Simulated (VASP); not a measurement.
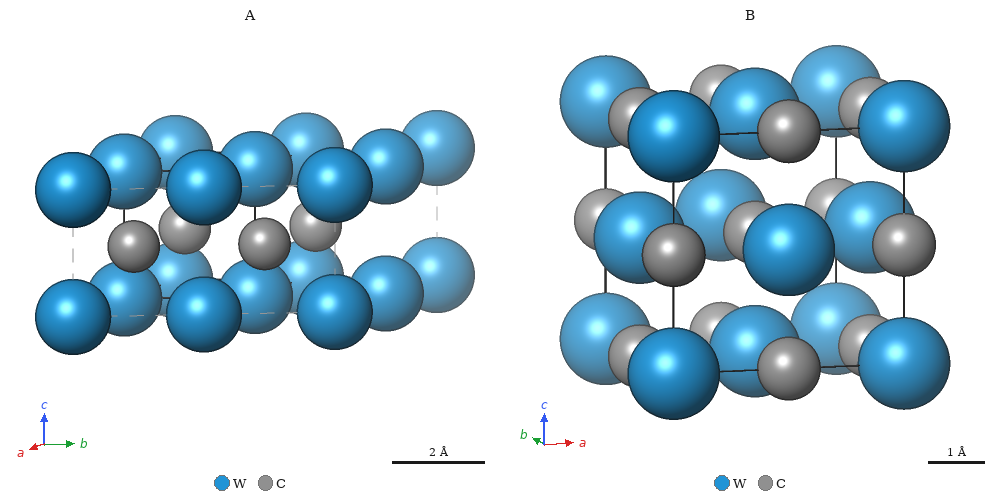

Two structures of WC, each relaxed (cell and atoms) at zero pressure; conventional cells in solid outline, small ones repeated, each panel with its own scale. Alike in all runs: VASP 6.6.1; functional LDA; VASP's PAW LDA potentials, release 64 (W_sv, C); cutoff 600 eV; occupations fermi-dirac, width 0.05 eV; no spin polarisation; no spin-orbit coupling.

### Give the type and space group of each panel.

A: tungsten carbide (WC) type, P-6m2; B: rock salt (NaCl type), Fm-3m.

### Rank them by energy, lowest first.

A, then B (+456 meV/atom), static energies at zero smearing.

### Collect the results in a table.

| panel | space group | E − E(lowest) (meV/atom) | volume (Å³/atom) |
| --- | --- | --- | --- |
| A | P-6m2 | 0 | 10.2 |
| B | Fm-3m | 456 | 10.2 |

The starts are database entries or structure types tried for this composition, and the most stable form need not be among them.

Caveat: spin-orbit coupling is left out, which matters for W, if less for volumes and forces than for levels.

Time and hardware: of two timed runs behind this (LDA cell relaxation; inputs of 2 atoms), the shorter took 26 s of wall time and the longer 56 s, on one MPI rank of Intel Xeon Platinum 8259CL (Skylake/Cascade Lake) or Intel Xeon Platinum 8488C (Sapphire Rapids). The hosts were shared with other jobs, which can slow a run.
